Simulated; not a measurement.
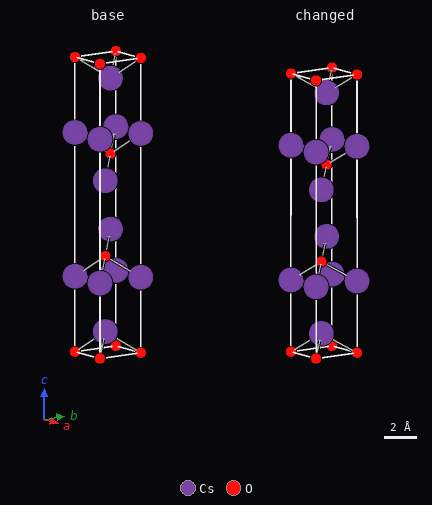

Left: a symmetric starting cell of Cs2O. Right: the same structure after one change, at the same scale. A ball-and-stick model of the conventional cell (3 times the calculation's cell), seen slightly off an axis. Lengths and directions refer to the drawn axes.

All numbers below come from DFT PBE, scalar-relativistic, plane waves, PAW. (plane-wave cutoff 420 eV; k-point mesh 9 × 9 × 9; occupations gaussian; smearing width 0.02 eV; no spin polarisation)

**Which change leads from the left to the right?**

The cell is strained by −5.6 % along c and +0.4 % across it (volume −4.9 %) and the Cs atoms are displaced by 0.03 Å relative to the cell. No relaxation follows. The starting cell wasn't computed here and needn't be at equilibrium, so the pressure needn't be due to the change alone.

**What does the change do?**

The pressure is 2.8 GPa (not all of it need come from the change, since the unchanged cell can be under pressure at this level too). The principal stresses (compression positive) are 3.5 GPa along c and 2.4 GPa across it. The largest forces, 0.45 eV/Å, act on 2 Cs atoms of the calculation's cell. The forces point straight back along the displacements (cosine −1.00). Among the bonded contacts that change: Cs–O 2.863 → 2.812 Å. The space group stays R-3m (No. 166).

Cost: the PBE single point behind this (3 atoms in its input) took 16 s on one thread (processor not recorded). Launch command: `dft run input.yaml --threads 1 --pin off --max-ram 1331MiB --backend cpu --events-out ev --progress --plain --runs-dir out`. The program was a development build.
